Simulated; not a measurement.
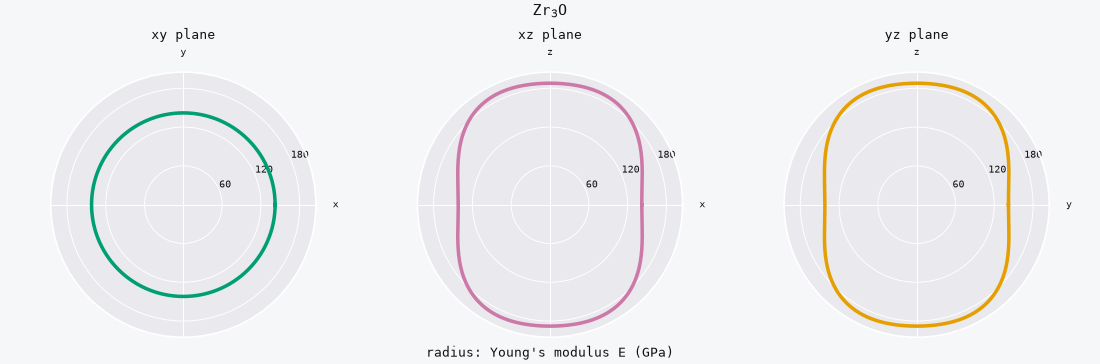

The picture above shows the Young's modulus as a function of direction in the xy, xz and yz planes for Zr₃O, space group P6_322 (No. 182).

Starting cell:
```
CELL_PARAMETERS angstrom
5.58350 0.00000 0.00000
-2.79175 4.83545 0.00000
0.00000 0.00000 5.16820
ATOMIC_POSITIONS crystal
Zr 0.34059 0.00000 0.00000
Zr 0.34059 0.34059 0.50000
Zr 0.00000 0.34059 0.00000
Zr 0.65941 0.00000 0.50000
Zr 0.65941 0.65941 0.00000
Zr 0.00000 0.65941 0.50000
O 0.33333 0.66667 0.25000
O 0.66667 0.33333 0.75000
```

Method: elastic stress-strain coefficients at zero temperature from small strains of the given cell, Voigt order xx yy zz yz xz xy, Cartesian axes of the cell vectors; plane waves with PAW datasets, Γ-centred k mesh. Level: PBEsol, no spin polarisation.

```tsv
setting	value
wave cutoff	420 eV
k mesh	6×6×8
occupations	Fermi–Dirac
smearing width	0.15 eV
ions	relaxed
strain amplitude	0.005
```

Between which limits does E lie over all directions?

Over all directions E runs from 142 to 190 GPa, a ratio of 1.34.

What is E along the Cartesian axes and along their diagonal?

E is 142 GPa along x, 142 GPa along y and 188 GPa along z, and 169 GPa along the body diagonal x + y + z.

Note: metal sensitive to the k mesh.

Time and hardware: the PBEsol elastic-constant run behind this (8 atoms in its input) took 3.7 min of wall time on 4 threads of Intel Xeon 6975P-C (Granite Rapids), with a peak memory of 0.98 GiB. Command: `dft run input.yaml --threads 4 --pin off --max-ram 12288MiB --backend cpu --events-out ev --progress --plain --runs-dir out`. The host was shared, so the time is rough. The program was a development build.
